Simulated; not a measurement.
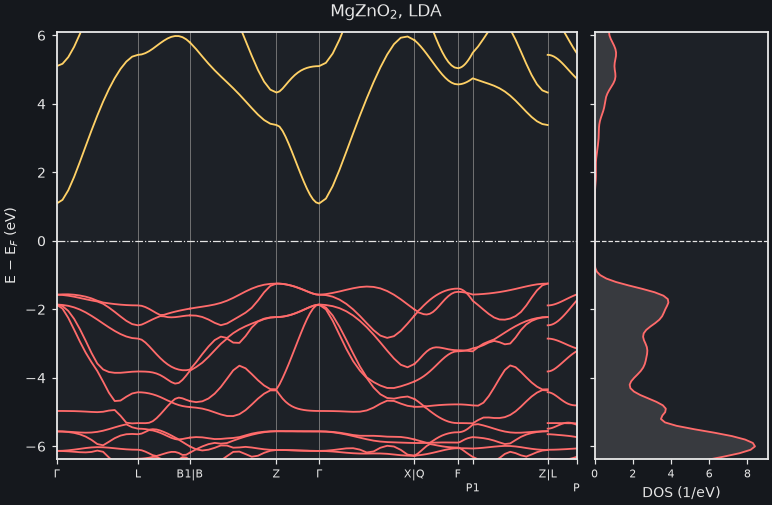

Band structure and density of states. Energies are counted from the Fermi level. The DOS curve is built from the levels of the k mesh with Gaussians 0.55 eV wide, which also blur the band edges; ripples of that width can come from the mesh.

System: MgZnO₂, space group R-3m, 4 atoms in the primitive cell.

Space group R-3m:H (No. 166). a = 3.044 Å, b = 3.044 Å, c = 14.839 Å, α = 90.00°, β = 90.00°, γ = 120.00°
| atom | site | symmetry | x | y | z |
| --- | --- | --- | --- | --- | --- |
| Zn | 3b | -3m | 0.3333 | 0.6667 | 0.1667 |
| Mg | 3a | -3m | 0.0000 | 0.0000 | 0.0000 |
| O | 6c | 3m | 0.6667 | 0.3333 | 0.0804 |

Computed with an electronic-structure code: LDA, built-in PAW, no spin polarisation, no spin-orbit coupling, 10×10×10 k mesh, 420 eV cutoff, Fermi-Dirac smearing of 0.05 eV.

Question: Is there a gap? Give its size, its kind and where the band edges lie.

Answer: The bands leave a gap. The gap along this path is 2.34 eV and indirect, from the valence-band top at Z to the conduction-band bottom at Γ; the smallest direct gap is 2.66 eV, at Γ.

Question: What are the direct gaps at P, P1 and Γ?

Answer: The direct gaps are 6.31 eV at P, 6.31 eV at P1 and 2.66 eV at Γ.

The PAW data sets were made with another functional. LDA, GGA and most meta-GGA functionals understate gaps. The cell is at −13 GPa in this functional. The cell comes from a database of computed structures, and whether it is the stable form of this composition wasn't checked. In reduced coordinates of the cell that was run, L is (0.5, 0, 0), B1 is (0.5, 0.188, −0.188), B is (0.812, 0.5, 0.188), Z is (0.5, 0.5, 0.5), X is (0.344, 0, −0.344), Q is (0.656, 0.344, 0), F is (0.5, 0.5, 0), P1 is (0.656, 0.656, 0.188) and P is (0.812, 0.344, 0.344).

A run of the LDA band structure behind this (4 atoms in its input) took 7.8 s (wall time) on one thread of Intel Xeon at 2.3 GHz, with a peak memory of 0.4 GiB. The command was `dft run input.yaml --threads 1 --pin off --max-ram 3584MiB --backend cpu --events-out ev --progress --plain --runs-dir out`. The host was shared, and the program was a development build.
